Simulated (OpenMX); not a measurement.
# A series of single points on TiC

System: TiC (2 atoms in the cell).
Method: Kohn-Sham DFT of a periodic cell, PBE, OpenMX 2013 PBE set, no spin polarisation (OpenMX 3.8.5).

The 7 runs differ only in the geometry, by an even scaling of the cell at fixed fractional positions. The structure derives from a Materials Project entry.

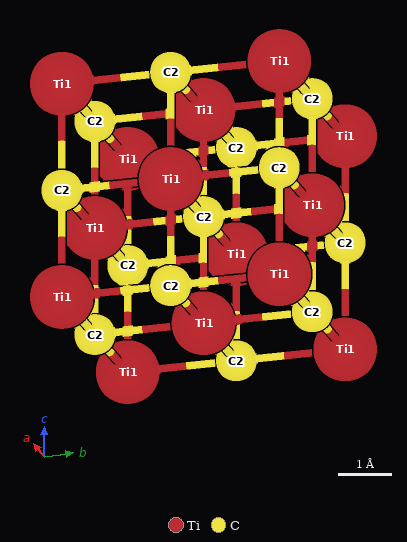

Figure 1. The structure of run 4 (ball-and-stick view of the cell 4 times as large as that of the calculation, set on its symmetry axes, seen at an oblique angle; atoms are numbered from 1 in the order of the input).

**Input of run 4**
```
System.CurrrentDirectory             ./
System.Name                          TiC
DATA.PATH                            ./DFT_DATA13
level.of.stdout                      1
level.of.fileout                     0
Species.Number                       2
<Definition.of.Atomic.Species
  Ti  Ti7.0-s3p2d2           Ti_PBE13
  C   C6.0-s2p2d1            C_PBE13
Definition.of.Atomic.Species>

Atoms.Number                         2
Atoms.SpeciesAndCoordinates.Unit     FRAC
<Atoms.SpeciesAndCoordinates
    1  Ti    0.0000000000    0.0000000000    0.0000000000   6.000  6.000
    2  C     0.5000000000    0.5000000000    0.5000000000   2.000  2.000
Atoms.SpeciesAndCoordinates>

Atoms.UnitVectors.Unit               Ang
<Atoms.UnitVectors
     0.0000000000    2.1657188437    2.1657188437
     2.1657188437    0.0000000000    2.1657188437
     2.1657188437    2.1657188437    0.0000000000
Atoms.UnitVectors>

scf.XcType                           GGA-PBE
scf.SpinPolarization                 off
scf.ElectronicTemperature            580.226
scf.energycutoff                     400.0
scf.maxIter                          100
scf.EigenvalueSolver                 band
scf.Kgrid                            11 11 11
scf.Mixing.Type                      rmm-diisk
scf.Init.Mixing.Weight               0.05
scf.Min.Mixing.Weight                0.001
scf.Max.Mixing.Weight                0.3
scf.Mixing.History                   25
scf.Mixing.StartPulay                8
scf.criterion                        1.0e-8
scf.stress.tensor                    on
MD.Type                              nomd
```

Command:
```bash
openmx TiC.dat -nt 1 > TiC.std
```

Lattice vectors (Å) and fractional positions of run 4:
```
   0.000000    2.165719    2.165719
   2.165719    0.000000    2.165719
   2.165719    2.165719    0.000000
Ti  0.000000  0.000000  0.000000
C   0.500000  0.500000  0.500000
```

Run 3 has the same physical settings and fractional positions; its lattice vectors (Å) are:
```
   0.000000    2.151183    2.151183
   2.151183    0.000000    2.151183
   2.151183    2.151183    0.000000
```

**Results, with one run withheld**

| run | volume per atom (Å³) | free energy per atom, from the lowest run given (meV) |
| --- | --- | --- |
| 1 | 9.548 | 31.61 |
| 2 | 9.752 | 13.51 |
| 3 | 9.955 | ? |
| 4 | 10.158 | 0.00 |
| 5 | 10.361 | 3.17 |
| 6 | 10.564 | 12.07 |
| 7 | 10.767 | 26.47 |

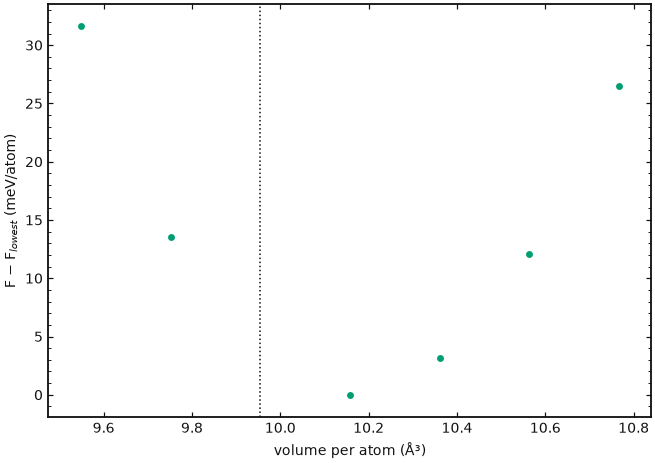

Figure 2. Free energy per atom of the runs given; the dotted line marks run 3.

Fit the runs given and predict run 3.

A cubic polynomial in V^(−2/3) (the Birch–Murnaghan form), fitted to the 6 runs given, misses them by at most 0.05 meV per atom. With x = V^(−2/3) − 0.21295 Å⁻², it reads F = 0.021139 − 214.55 x + 3.9689e+05 x² − 4.1164e+05 x³ (meV per atom). At run 3 it gives 3.25 meV per atom, and the run itself gives 3.14. The fit has its minimum at 10.157 Å³ per atom, where V d²F/dV² gives 253 GPa: the bulk modulus at this level, since symmetry fixes the shape and the positions.

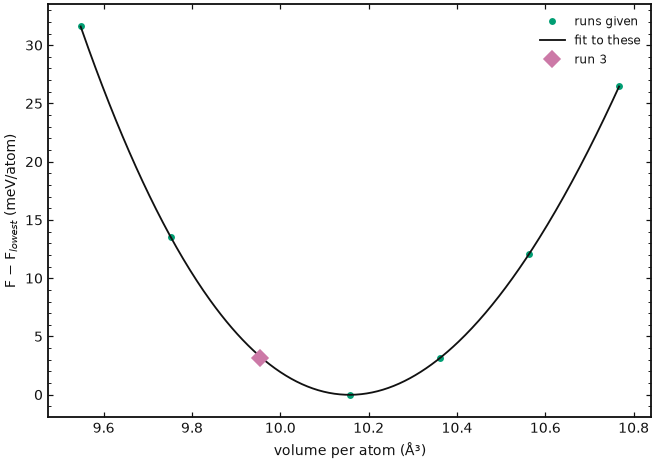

Figure 3. The fit and the withheld run.

**Some lines of the output (run 3)**
```
[...]
  Cell_Volume =    134.356537945142 (Bohr^3)
        Total energy (Hartree) at MD = 1
   kloop=0
   kloop=1
   kloop=665
```

Notes: With a small basis of atomic orbitals these values can differ much from converged plane-wave results.

Run times: 7 timed runs behind this (PBE single point; inputs of 2 atoms) took 3.5 to 4.4 min of wall time each (median 3.8 min), on one thread of Intel Xeon Platinum 8488C (Sapphire Rapids). The hosts were shared with other jobs, which can slow a run.
